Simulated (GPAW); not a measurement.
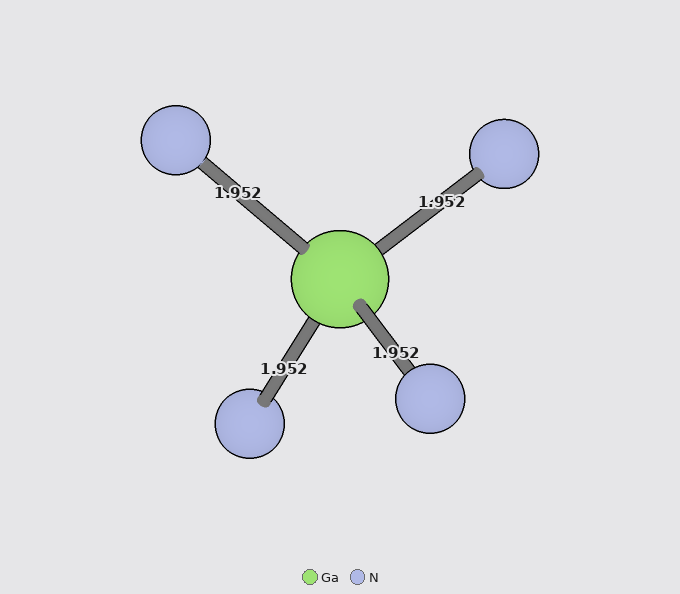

The surroundings of site Ga1 (at 0.000, 0.000, 0.000) in GaN (F-43m), with bond lengths in Å.

The cell is taken from a cell listed in the Materials Project, as set up for an electronic-structure calculation.

```
Ga N
1.0
     4.50700    0.00000    0.00000
     0.00000    4.50700    0.00000
     0.00000    0.00000    4.50700
Ga N
4 4
Cartesian
  0.0000 0.0000 0.0000
  0.0000 2.2535 2.2535
  2.2535 0.0000 2.2535
  2.2535 2.2535 0.0000
  1.1268 1.1268 3.3803
  1.1268 3.3803 1.1268
  3.3803 1.1268 1.1268
  3.3803 3.3803 3.3803
```

Bond valence s = exp((R0 − d)/b), R0 fitted to published crystal structures with b = 0.37 Å; R0 in Å: Ga3+–N 1.897.

Calculate the bond-valence sum of Ga1 from the bonds drawn.

Answer. 4 × 0.862 = 3.45 v.u., against a formal valence of 3: overbonded (bonds short for this ion) by 0.45.

And over the whole structure?

Answer.
| site | x, y, z | formal valence | bond-valence sum | difference |
| --- | --- | --- | --- | --- |
| Ga1 | 0.000, 0.000, 0.000 | +3 | 3.54 | 0.54 |
| N1 | 0.250, 0.250, 0.750 | −3 | 3.54 | 0.54 |

These sums include all anions within 5 Å. The global instability index (root mean square of the differences over all atoms) is 0.54 v.u.: above 0.2, which by the usual rule of thumb marks a strained structure, or a parameter that doesn't suit the bond. The cell was not relaxed for this table, and a volume that is off by a few per cent shifts all sums together.

Cost: the PBE single point behind this (2 atoms in its input) took 11 s on one thread of Intel Xeon 6975P-C (Granite Rapids). The host was shared with other jobs, which can slow a run.
